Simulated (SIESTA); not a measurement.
System: FeO, space group R-3m (No. 166).

Structure:
```cif
data_structure
_symmetry_space_group_name_H-M 'P 1'
_symmetry_Int_Tables_number 1
_cell_length_a 3.0699
_cell_length_b 3.0699
_cell_length_c 3.0699
_cell_angle_alpha 59.307
_cell_angle_beta 59.307
_cell_angle_gamma 59.307
_cell_volume 20.13
loop_
_atom_site_label
_atom_site_type_symbol
_atom_site_fract_x
_atom_site_fract_y
_atom_site_fract_z
_atom_site_occupancy
Fe1 Fe 0.00000 0.00000 0.00000 1
O1 O 0.50000 0.50000 0.50000 1
```

Calculation (SIESTA 5.4.2): DFT in numerical atomic orbitals with pseudopotentials, collinear spins; energies at scaled volumes of the given cell, shape and fractions fixed, counted from the fit's minimum, third-order Birch-Murnaghan fit. Level: PBEsol, collinear spin.

k mesh 8×8×8; occupations Fermi–Dirac; smearing width 0.05 eV; potentials PseudoDojo 0.4 standard, converted to PSML, two zetas on semicore shells; program settings basis DZP, mesh cutoff 800 Ry.

Predict the energy against volume. The volume takes the values 9.46, 9.66, 9.87, 10.07, 10.27, 10.47, 10.67 Å³/atom.

A third-order Birch–Murnaghan fit gives V0 = 9.61 Å³/atom, B0 = 211 GPa and B′ = 4.5. The energy is 1.59 meV/atom at volume 9.46 Å³/atom and 63.19 meV/atom at 10.67 Å³/atom; the lowest computed point is at volume 9.66 Å³/atom (0.17 meV/atom), and no other minimum shows.

```csv
volume (Å³/atom),energy (meV/atom)
9.46,1.59
9.66,0.17
9.87,4.16
10.07,12.90
10.27,26.01
10.47,42.88
10.67,63.19
```

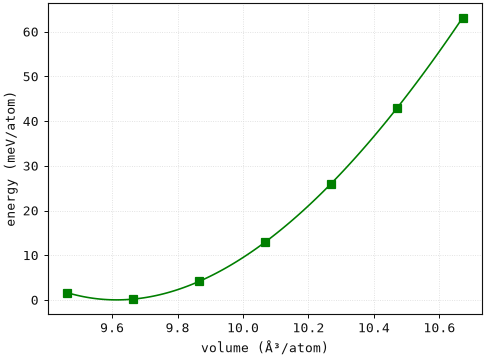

Note: mulliken charges mean little with such far-reaching orbitals; short basis over semicore shells; the atomic fractions, and in a volume scan the shape, are frozen while scaling, which makes layered, chain and framework solids too stiff.

Cost: the PBEsol equation of state behind this (2 atoms in its input) took 7 min on one thread of Arm Neoverse V2. The host was shared with other jobs.
